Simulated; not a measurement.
Program: an electronic-structure code.

```
crystal:
  lattice:
    - [2.5043488508, 0.0, 0.0]
    - [-1.2521744254, 2.1688297247, 0.0]
    - [0.0, 0.0, 29.0381882991]
  atoms:
    - { symbol: B, position: [0.6666666667, 0.3333333333, 0.258280576] }
    - { symbol: "N", position: [0.3333333333, 0.6666666667, 0.258280576] }
    - { symbol: B, position: [0.3333333333, 0.6666666667, 0.379140288] }
    - { symbol: "N", position: [0.6666666667, 0.3333333333, 0.379140288] }
    - { symbol: B, position: [0.6666666667, 0.3333333333, 0.5] }
    - { symbol: "N", position: [0.3333333333, 0.6666666667, 0.5] }
    - { symbol: B, position: [0.3333333333, 0.6666666667, 0.620859712] }
    - { symbol: "N", position: [0.6666666667, 0.3333333333, 0.620859712] }
    - { symbol: B, position: [0.6666666667, 0.3333333333, 0.741719424] }
    - { symbol: "N", position: [0.3333333333, 0.6666666667, 0.741719424] }
basis:
  ecutwfc: 420
kpoints:
  mp_grid: { grid: [12, 12, 1] }
hamiltonian:
  xc: pbesol
scf:
  occupations: { method: gaussian, width: 0.05 }
  max_iter: 5
output:
  forces: true
  stress: true
  eigenvalues: true
efield:
  axis: 3
  dipole_correction: true
  ramp_width: 0.04
```

Command:
```bash
dft run input.yaml --threads 1 --pin off --max-ram 2560MiB --backend cpu --events-out ev --progress --plain --runs-dir out
```

System: BN (slab, 10 atoms in the cell).
Method: DFT PBEsol, scalar-relativistic, plane waves, PAW; cutoff 420 eV, 12×12×1 k-mesh, Gaussian smearing of 0.05 eV.

### What does the convergence history look like?

It did not converge: it stopped after 5 iterations. The residual is still falling at the last step (down to 1.1 × 10⁻⁶).

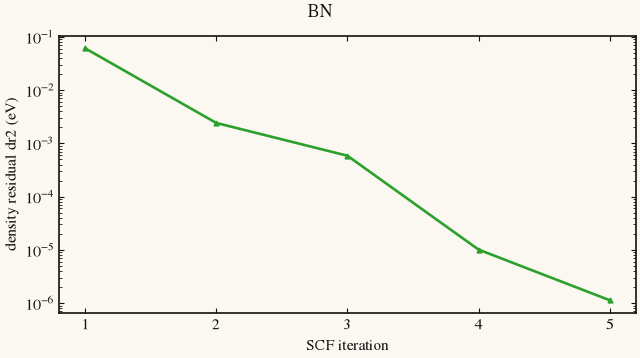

SCF iterations of a calculation: density residual dr2. The starting density is a sum of atomic densities corrected by a trained network.

The PBEsol single point behind this (10 atoms in its input) lasted 9.9 s of wall time on one thread of Arm Neoverse V1, with a peak memory of 0.32 GiB. The host was shared, and the program was a development build.
